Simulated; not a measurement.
## Run report: ZnS, geometry relaxation (part 2 of 2)

The same run, continued: ZnS (R3m, 12 atoms in the cell); DFT PBE, scalar-relativistic, plane waves, PAW, no spin polarisation; cutoff 420 eV, 12×12×12 k-mesh, Gaussian smearing of 0.02 eV. The structure derives from a Materials Project entry.

Geometry of the input (Å; fractional positions):
```
1.9042  1.0994  18.6769
-1.9042  1.0994  18.6769
0.0000  -2.1987  18.6769
Zn 0.4444  0.4444  0.4444
Zn 0.8333  0.8333  0.8333
Zn 0.6111  0.6111  0.6111
Zn 0.7222  0.7222  0.7222
Zn 1.0000  1.0000  1.0000
Zn 0.2222  0.2222  0.2222
S  0.4028  0.4028  0.4028
S  0.9583  0.9583  0.9583
S  0.5694  0.5694  0.5694
S  0.7917  0.7917  0.7917
S  0.6806  0.6806  0.6806
S  0.1806  0.1806  0.1806
```

## Output, continued
```
--- Per-component energies (eV) ---
  E_band       = 7.751548
  E_kinetic    = 1426.805118
  E_local      = -12338.415189  (includes V_loc(G=0)·N_el)
  E_nonlocal   = 3857.572122
  E_hartree    = 5156.767004
  E_xc         = -1404.641167
  E_vxc        = -834.958051  (∫ρ·V_xc dr)
  E_paw        = -14572.657441  (= ΣΔE_a)
  E_vpaw       = -2416.784229  (= ΣTr[D̂ρ^β])
  E_aug_tail   = -0.002103  (compensation charges beyond the density's cutoff)
  E_ewald      = -7461.824271
  E_smearing   = -0.000000  (= −TS)
  E_closure    = 0.000000  (closes the sum)
  Σ components = -25336.395927   (vs F -25336.395927, Δ=0.00e0)
--- Forces (eV/Å), atoms counted from 1 ---
  atom   1  Zn    -0.00000000     0.00000000     0.00086072
  atom   2  Zn    -0.00000000     0.00000000     0.00019409
  atom   3  Zn    -0.00000000     0.00000000     0.00058217
  atom   4  Zn     0.00000000    -0.00000000    -0.00036342
  atom   5  Zn     0.00000000     0.00000000     0.00096555
  atom   6  Zn    -0.00000000     0.00000000     0.00086447
  atom   7  S     -0.00000000    -0.00000000    -0.00161763
  atom   8  S      0.00000000    -0.00000000    -0.00157966
  atom   9  S      0.00000000    -0.00000000    -0.00069072
  atom  10  S      0.00000000     0.00000000     0.00061852
  atom  11  S     -0.00000000     0.00000000     0.00100750
  atom  12  S      0.00000000    -0.00000000    -0.00084183
  max |Σ_I F_I| component: 2.50e-7 eV/Å
--- Stress (GPa, compression-positive) ---
       -0.001961       0.000000      -0.000000
        0.000000      -0.001961       0.000000
       -0.000000       0.000000      -0.000919
  P = ⅓ Tr σ = -0.0016 GPa (-0.016 kbar)
--- Band table (eV; the first three rows and the last of 189) ---
  k-point 0: bands = ["-7.4914", "-7.2978", "-7.2941", "-6.8577", "-6.8530", "-6.6021", "-0.7496", "-0.7437", "-0.7437", "-0.7386", "-0.7342", "-0.7166", "-0.7166", "-0.7093", "-0.7093", "-0.6656", "-0.6656", "-0.6596", "-0.6596", "-0.6408", "-0.6408", "-0.5844", "-0.5805", "-0.2879", "-0.2879", "-0.2820", "-0.2820", "-0.2775", "-0.2775", "-0.2645", "-0.2645", "-0.2489", "-0.2489", "-0.2382", "-0.2382", "-0.0796", "0.3512", "1.6883", "1.6937", "3.8289", "3.8385", "4.6650", "4.6650", "4.8545", "4.8545", "4.8572", "4.8572", "5.2706", "5.2706", "5.2761", "5.2761", "5.4819", "5.5075", "5.5075", "7.5428", "8.6518", "8.6724", "8.7194", "8.8322", "8.9296", "11.7942", "11.8308", "11.8549", "11.8549", "11.9441", "12.0815"]
  k-point 1: bands = ["-7.4460", "-7.2644", "-7.2438", "-6.8356", "-6.8111", "-6.5771", "-0.7532", "-0.7466", "-0.7389", "-0.7344", "-0.7334", "-0.7076", "-0.7022", "-0.6981", "-0.6975", "-0.6655", "-0.6595", "-0.6546", "-0.6463", "-0.6385", "-0.6276", "-0.5837", "-0.5654", "-0.2949", "-0.2913", "-0.2879", "-0.2861", "-0.2771", "-0.2742", "-0.2707", "-0.2620", "-0.2514", "-0.2472", "-0.2431", "-0.2360", "-0.0640", "0.4211", "1.6622", "1.7656", "3.6909", "3.7930", "4.3040", "4.4931", "4.5593", "4.5594", "4.7035", "4.8179", "4.9668", "5.0384", "5.0934", "5.1358", "5.2643", "5.4229", "5.4455", "7.9759", "8.9244", "8.9998", "9.0482", "9.1704", "9.2703", "11.4117", "11.4828", "11.7134", "11.9828", "12.0178", "12.0405"]
  k-point 2: bands = ["-7.3159", "-7.1553", "-7.1154", "-6.7581", "-6.7115", "-6.5095", "-0.7667", "-0.7489", "-0.7348", "-0.7122", "-0.7097", "-0.6839", "-0.6806", "-0.6691", "-0.6677", "-0.6615", "-0.6486", "-0.6318", "-0.6246", "-0.6094", "-0.5907", "-0.5650", "-0.5358", "-0.3107", "-0.3032", "-0.2946", "-0.2928", "-0.2896", "-0.2775", "-0.2685", "-0.2599", "-0.2421", "-0.2410", "-0.2309", "-0.2304", "-0.0398", "0.6080", "1.6603", "1.8412", "3.2897", "3.3473", "3.5570", "3.8417", "3.9119", "4.1478", "4.2968", "4.4081", "4.6148", "4.6309", "4.6989", "4.8771", "5.1308", "5.2530", "5.2732", "8.6791", "9.3173", "9.5237", "9.6564", "9.7573", "9.9126", "10.8677", "11.1341", "11.4635", "11.6592", "11.9891", "12.1929"]
  k-point 188: bands = ["-7.4435", "-7.4372", "-7.0882", "-7.0819", "-6.6761", "-6.6691", "-0.7509", "-0.7411", "-0.7411", "-0.7410", "-0.7272", "-0.7272", "-0.7030", "-0.6944", "-0.6944", "-0.6918", "-0.6796", "-0.6796", "-0.6495", "-0.6495", "-0.6438", "-0.6438", "-0.3487", "-0.3461", "-0.2884", "-0.2884", "-0.2811", "-0.2811", "-0.2776", "-0.2776", "-0.2659", "-0.2659", "-0.2464", "-0.2464", "-0.2397", "-0.2397", "0.8364", "0.8407", "2.7118", "2.7250", "4.7132", "4.7132", "4.7172", "4.7172", "4.8944", "4.9095", "5.0536", "5.0536", "5.0617", "5.0617", "5.4392", "5.4392", "5.4461", "5.4461", "8.0025", "8.0455", "8.7058", "8.7633", "8.8774", "9.0183", "11.8074", "11.8587", "11.9248", "11.9248", "11.9614", "11.9614"]
--- Relaxed structure (3 steps of the walk, 3 accepted, 1 SCFs on fresh bases) ---
  F+E_penalty+E_count = -25336.39592719 eV   max|allowed force component| = 1.618e-3 eV/Å   (the final SCF, on the basis selected at the relaxed cell)
  cell:  # Å, volume = 242.0382 Å³
    - [1.9238706406811215, 1.1107472323001089, 18.877376499778354]
    - [-1.9238706406811215, 1.1107472323001089, 18.877376499778354]
    - [-5.734093282184713e-18, -2.221494464549681, 18.877376499781327]
  atoms:
    - { symbol: Zn, position: [0.4444533948278517, 0.4444533948278517, 0.4444533948278518] }
    - { symbol: Zn, position: [0.833370386100219, 0.833370386100219, 0.8333703861002191] }
    - { symbol: Zn, position: [0.6110413041542695, 0.6110413041542695, 0.6110413041542696] }
    - { symbol: Zn, position: [0.722202080864288, 0.722202080864288, 0.7222020808642882] }
    - { symbol: Zn, position: [0.999963223854854, 0.999963223854854, 0.9999632238548543] }
    - { symbol: Zn, position: [0.2222102068356819, 0.2222102068356819, 0.22221020683568193] }
    - { symbol: S, position: [0.40275684681169, 0.40275684681169, 0.4027568468116901] }
    - { symbol: S, position: [0.9582667530874073, 0.9582667530874073, 0.9582667530874075] }
    - { symbol: S, position: [0.5694250433636703, 0.5694250433636703, 0.5694250433636705] }
    - { symbol: S, position: [0.7917443953459585, 0.7917443953459585, 0.7917443953459586] }
    - { symbol: S, position: [0.6805868458338048, 0.6805868458338049, 0.680586845833805] }
    - { symbol: S, position: [0.18058250892030536, 0.18058250892030536, 0.1805825089203054] }
```

## Trajectory as extended XYZ (Å, eV, eV/Å), 4 frames, from step=1 to step=4
```
12
Lattice="1.9042 1.0994 18.6769 -1.9042 1.0994 18.6769 0.0000 -2.1987 18.6769" Properties=species:S:1:pos:R:3:forces:R:3 step=1 energy=-25336.34341 pressure_GPa=2.32
Zn    0.0000    0.0000   24.9025    0.0000   0.0000  -0.0001
Zn    0.0000    0.0000   46.6927    0.0000   0.0000   0.0044
Zn    0.0000    0.0000   34.2385    0.0000   0.0000  -0.0054
Zn    0.0000    0.0000   40.4658    0.0000   0.0000  -0.0005
Zn    0.0000    0.0000   56.0304    0.0000   0.0000  -0.0019
Zn    0.0000    0.0000   12.4502    0.0000   0.0000   0.0005
S     0.0000    0.0000   22.5665    0.0000   0.0000  -0.0022
S     0.0000    0.0000   53.6940    0.0000   0.0000  -0.0051
S     0.0000    0.0000   31.9056    0.0000   0.0000   0.0000
S     0.0000    0.0000   44.3603    0.0000   0.0000   0.0063
S     0.0000    0.0000   38.1345    0.0000   0.0000   0.0017
S     0.0000    0.0000   10.1168    0.0000   0.0000   0.0023
12
Lattice="1.9156 1.1060 18.7990 -1.9156 1.1060 18.7990 0.0000 -2.2119 18.7990" Properties=species:S:1:pos:R:3:forces:R:3 step=2 energy=-25336.38543 pressure_GPa=0.91
Zn    0.0000    0.0000   25.0658    0.0000   0.0000   0.0002
Zn    0.0000    0.0000   46.9992    0.0000   0.0000   0.0022
Zn    0.0000    0.0000   34.4607    0.0000   0.0000  -0.0001
Zn    0.0000    0.0000   40.7297    0.0000   0.0000   0.0027
Zn    0.0000    0.0000   56.3952    0.0000   0.0000  -0.0005
Zn    0.0000    0.0000   12.5317    0.0000   0.0000   0.0003
S     0.0000    0.0000   22.7145    0.0000   0.0000  -0.0011
S     0.0000    0.0000   54.0437    0.0000   0.0000  -0.0010
S     0.0000    0.0000   32.1139    0.0000   0.0000   0.0002
S     0.0000    0.0000   44.6523    0.0000   0.0000  -0.0010
S     0.0000    0.0000   38.3836    0.0000   0.0000  -0.0020
S     0.0000    0.0000   10.1842    0.0000   0.0000   0.0000
12
Lattice="1.9239 1.1107 18.8774 -1.9239 1.1107 18.8774 0.0000 -2.2215 18.8774" Properties=species:S:1:pos:R:3:forces:R:3 step=3 energy=-25336.39282 pressure_GPa=-0.00
Zn    0.0000    0.0000   25.1703    0.0000   0.0000   0.0008
Zn    0.0000    0.0000   47.1955    0.0000   0.0000   0.0002
Zn    0.0000    0.0000   34.6046    0.0000   0.0000   0.0005
Zn    0.0000    0.0000   40.8998    0.0000   0.0000  -0.0004
Zn    0.0000    0.0000   56.6300    0.0000   0.0000   0.0009
Zn    0.0000    0.0000   12.5842    0.0000   0.0000   0.0009
S     0.0000    0.0000   22.8090    0.0000   0.0000  -0.0016
S     0.0000    0.0000   54.2687    0.0000   0.0000  -0.0016
S     0.0000    0.0000   32.2478    0.0000   0.0000  -0.0007
S     0.0000    0.0000   44.8382    0.0000   0.0000   0.0006
S     0.0000    0.0000   38.5431    0.0000   0.0000   0.0010
S     0.0000    0.0000   10.2268    0.0000   0.0000  -0.0008
12
Lattice="1.9239 1.1107 18.8774 -1.9239 1.1107 18.8774 0.0000 -2.2215 18.8774" Properties=species:S:1:pos:R:3:forces:R:3 step=4 energy=-25336.39593 pressure_GPa=-0.00
Zn    0.0000    0.0000   25.1703    0.0000   0.0000   0.0009
Zn    0.0000    0.0000   47.1955    0.0000   0.0000   0.0002
Zn    0.0000    0.0000   34.6046    0.0000   0.0000   0.0006
Zn    0.0000    0.0000   40.8998    0.0000   0.0000  -0.0004
Zn    0.0000    0.0000   56.6300    0.0000   0.0000   0.0010
Zn    0.0000    0.0000   12.5842    0.0000   0.0000   0.0009
S     0.0000    0.0000   22.8090    0.0000   0.0000  -0.0016
S     0.0000    0.0000   54.2687    0.0000   0.0000  -0.0016
S     0.0000    0.0000   32.2478    0.0000   0.0000  -0.0007
S     0.0000    0.0000   44.8382    0.0000   0.0000   0.0006
S     0.0000    0.0000   38.5431    0.0000   0.0000   0.0010
S     0.0000    0.0000   10.2268    0.0000   0.0000  -0.0008
```

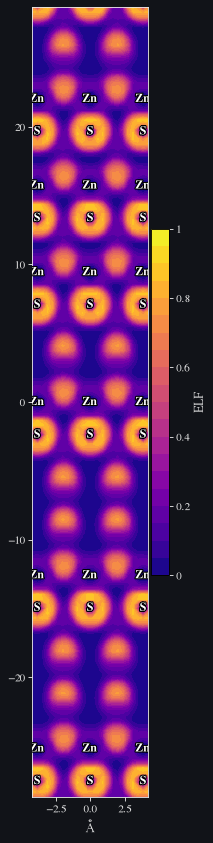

*ELF on the (010) plane of the conventional cell.*

Zn–S (2.36 Å): the ELF is about 0.55 at the midpoint. The fields are those of the smooth PAW valence density.

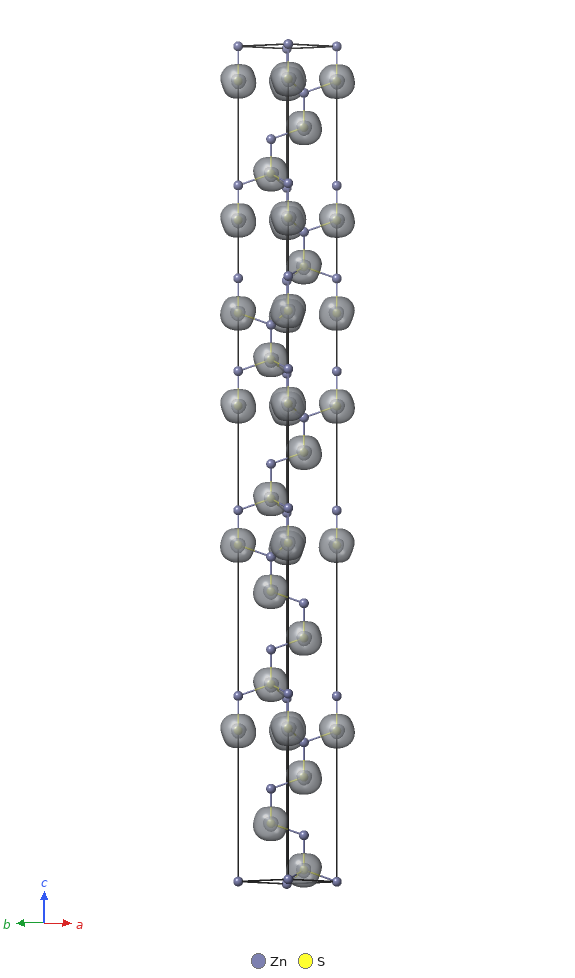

*Isosurface of the ELF at 0.65 (grey), seen at an oblique angle. Core shells and regions of very low density are left out. Sticks mark near contacts. The outline is the cell set on symmetry axes.*

Values along some short contacts: Zn–S (2.36 Å): the ELF is about 0.55 at the midpoint.

## Results in brief

- outcome: converged
- space group (tolerance 0.01 Å): R3m (160)
- electrons treated: 108
- free energy: −25336.3959 eV
- Fermi energy: 6.525 eV
- gap on the k-point mesh: 2.04 eV
- pressure: 0.00 GPa
- final volume: 242.04 Å³
- largest force (length of the vector) at the end: 0.002 eV/Å
- final cell: a = 19.008 Å, b = 19.008 Å, c = 19.008 Å, α = 11.62°, β = 11.62°, γ = 11.62°
- hardware: 4 threads of Arm Neoverse V1, 24 GiB of memory available, shared host
- wall time: 8 min (CPU time 32 min)
- peak memory: 2.1 GiB
